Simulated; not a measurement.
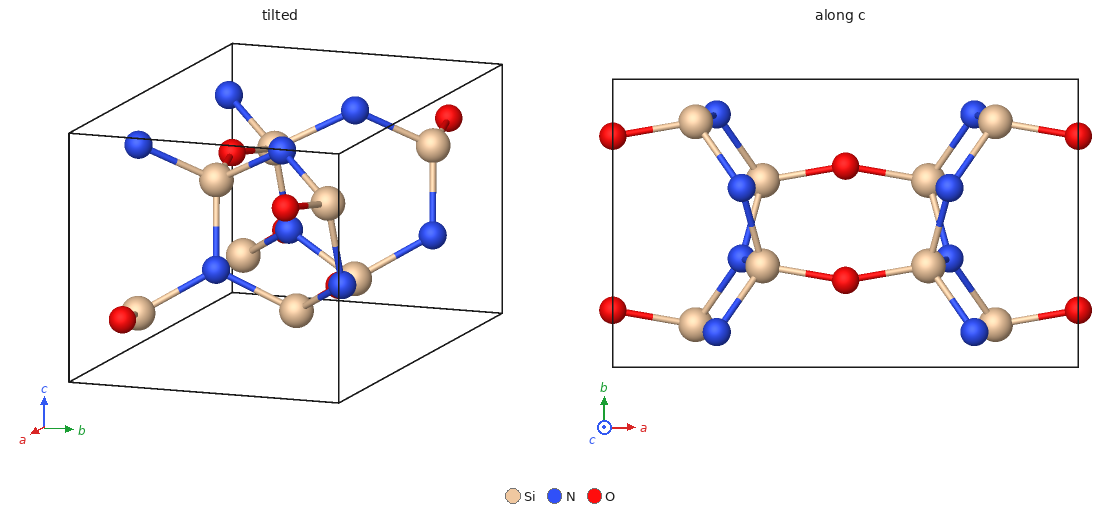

A ball-and-stick rendering, viewed slightly off an axis and along the c axis. One conventional unit cell is framed, with atoms on its boundary repeated.

The cell measures a = 9.04 Å, b = 5.60 Å, c = 4.94 Å, α = 90.00°, β = 90.00°, γ = 90.00°.

### What ratio of elements does the structure have?

Si$_{2}$N$_{2}$O. The cell holds 8 Si, 8 N, 4 O, counting shared atoms by their share.

### Which space group does it belong to?

Cmc2_1 (No. 36), with Si on 8b, N on 8b and O on 4a.

### Does the bonding give isolated units, chains, sheets or a framework?

The bonds build a three-dimensional framework.

The cell started as a structure as deposited in the Crystallography Open Database. The cell was then strained or its atoms displaced on purpose. The atoms were relaxed in a fixed cell with the program, DFT, PBE, plane-wave PAW, scalar-relativistic, frozen cores.

Time and hardware: the run behind this (10 atoms in its input) took 19 s (wall time) on 4 threads of Intel Xeon 6975P-C (Granite Rapids), with a peak memory of 0.58 GiB. The host was shared, so the time is rough. The program was a development build.
